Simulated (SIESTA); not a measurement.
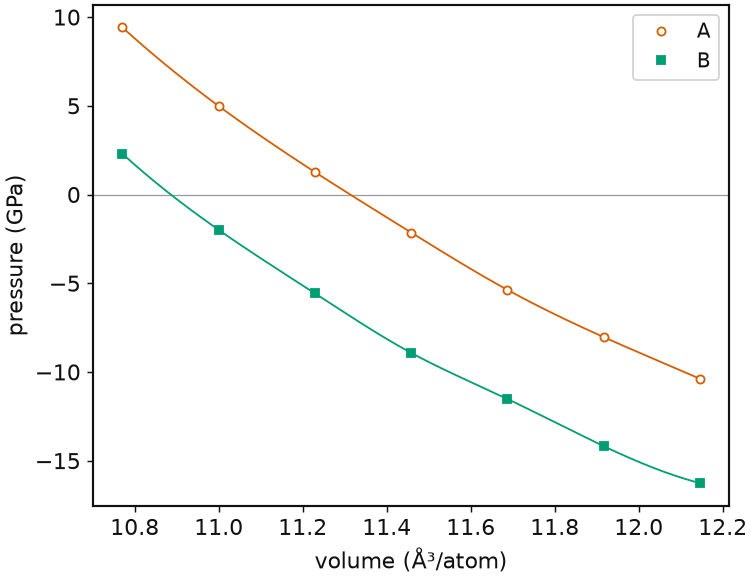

The picture above shows the pressure against volume, with one curve for each functional, for Cu (space group I4/mmm). The labels are replaced by letters. In alphabetical order the cases are: LDA; PBEsol.

Method: DFT in numerical atomic orbitals with pseudopotentials, no spin polarisation; energies at scaled volumes of the given cell, shape and fractions fixed, counted from the fit's minimum, third-order Birch-Murnaghan fit (SIESTA 5.4.2). All runs: no spin polarisation.

- k mesh: 13×13×13
- occupations: Fermi–Dirac
- smearing width: 0.05 eV
- potentials: PseudoDojo 0.4 standard, converted to PSML, two zetas on semicore shells

**Which letter stands for which functional?**

A: PBEsol; B: LDA.

Limits of the calculation: mulliken charges mean little with such far-reaching orbitals; short basis over semicore shells; the atomic fractions, and in a volume scan the shape, are frozen while scaling, which makes layered, chain and framework solids too stiff.

Wall time of the runs: LDA single point (7 runs), 18 to 23 s each; PBEsol single point (7 runs), 19 to 23 s each; LDA equation of state, 2.4 min; PBEsol equation of state, 2.5 min. They ran on one thread of Arm Neoverse V2. This isn't a like-for-like benchmark. The hosts were shared with other jobs.
